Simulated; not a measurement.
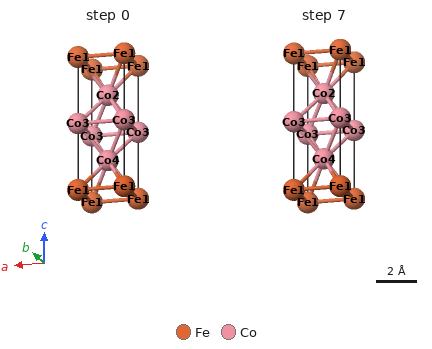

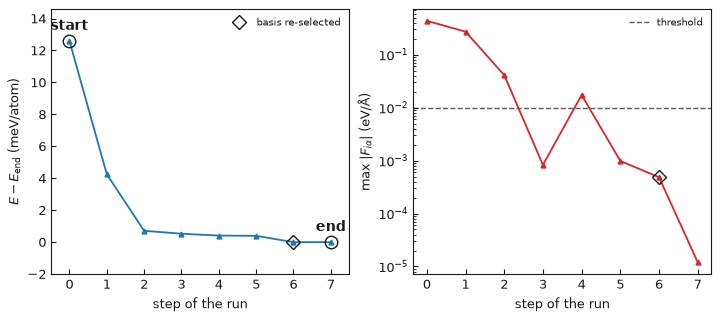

First and last geometry of a relaxation of a crystal of FeCo3 (set up in P4/mmm), with the history of the run. Style: ball-and-stick. Shown: the cell of the calculation, from a free direction.

Case: dispersion relaxed: r2SCAN, none.

The calculation used an electronic-structure code, DFT r2SCAN, scalar-relativistic, plane waves, PAW.

Input
```yaml
crystal:
  lattice:
    - [2.46601, 0.0, 0.0]
    - [0.0, 2.46601, 0.0]
    - [0.0, 0.0, 7.063459]
  atoms:
    - { symbol: Fe, position: [0.0, 0.0, 0.0], spin: 3.1 }
    - { symbol: Co, position: [0.5, 0.5, 0.745404], spin: 2.09 }
    - { symbol: Co, position: [0.0, 0.0, 0.5], spin: 2.12 }
    - { symbol: Co, position: [0.5, 0.5, 0.254596], spin: 2.09 }
basis:
  ecutwfc: 500
kpoints:
  mp_grid: { grid: [16, 16, 6] }
hamiltonian:
  xc: r2scan
scf:
  occupations: { method: gaussian, width: 0.1 }
output:
  forces: true
  stress: true
  eigenvalues: true
  populations: true
magnetization:
  spin_polarized: true
relax:
  adjacent_minimum: "off"
  f_tol: 0.01
  max_steps: 60
  cell: { stress_tol: 0.05 }
```

Launched with:
```bash
dft run input.yaml --threads 1 --pin off --max-ram 2560MiB --backend cpu --events-out ev --progress --plain --runs-dir out
```

**What do the curves and the structures tell?**

The run was cut off at its time limit before it had confirmed the relaxation, so the last structure need not be the relaxed one. The largest moves relative to the cell, 0.046 Å, are those of Co2 and Co4. Co2 goes along −c. Fe stays in place. Cell: a = b 2.466 → 2.473 Å (+0.3 %), c 7.063 → 7.250 Å (+2.6 %). Volume +3.2 %. Near-neighbour distances that change, for instance: Fe1–Co2 2.505 → 2.576 Å, Fe1–Fe1 2.466 → 2.473 Å, Co2–Co2 2.466 → 2.473 Å. The space group stays P4/mmm (No. 123). The energy falls by 12.6 meV per atom in 6 accepted moves (7 points after the start). The largest force component goes from 0.44 to under 0.0001 eV/Å. The pressure goes from 6.63 to 0.00 GPa. At 1 point the geometry stayed and the basis and grid were re-selected for the new cell (energy shift of 0.4 meV per atom at most each time).

The r2SCAN cell relaxation behind this (4 atoms in its input) was stopped at its time limit after 35 min of wall time on one thread of Intel Xeon at 2.5 GHz (Skylake/Cascade Lake), with a peak memory of 1.3 GiB. The host was shared with other jobs. The program was a development build.
